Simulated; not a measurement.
System: wurtzite AgI, space group P6_3mc, 4 atoms in the cell; a = 4.590 Å, c = 7.520 Å (hexagonal axes). A Hubbard U on Ag d is varied. PBEsol, all-electron LAPW, no spin polarisation, no spin-orbit coupling, 7×7×4 k mesh in the self-consistent step, Fermi-Dirac smearing of 0.05 eV.

> How will the gap change from U = 0 to 8 eV?

The gap goes from 1.24 eV at U = 0 eV to 1.94 eV at U = 8 eV. For each eV of U it grows by 0.12 eV at first and by 0.06 eV at the end.

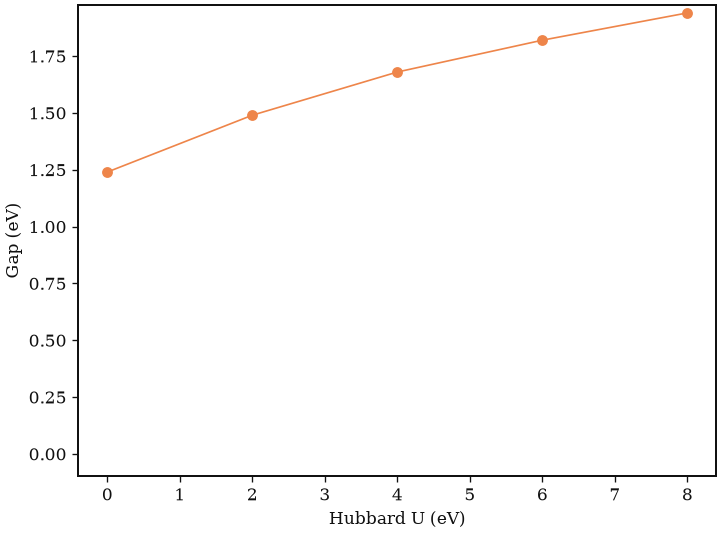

Band gap on the k mesh against U.

```csv
U (eV),gap (eV)
0,1.24
2,1.49
4,1.68
6,1.82
8,1.94
```

Spin-orbit coupling is left out, which matters for I. U is the effective U less J, on atomic orbitals that reach past the spheres. LDA, GGA and most meta-GGA functionals understate gaps. The size of a U depends on the program's projectors, so values don't carry over to other programs.

Timing: 5 timed runs behind this (inputs of 4 atoms) needed 55 to 70 s of wall time each (median 65 s), on 2 threads of Intel Xeon at 2.5 GHz (Skylake/Cascade Lake). The hosts were shared, so the times are rough. The program was a development build.
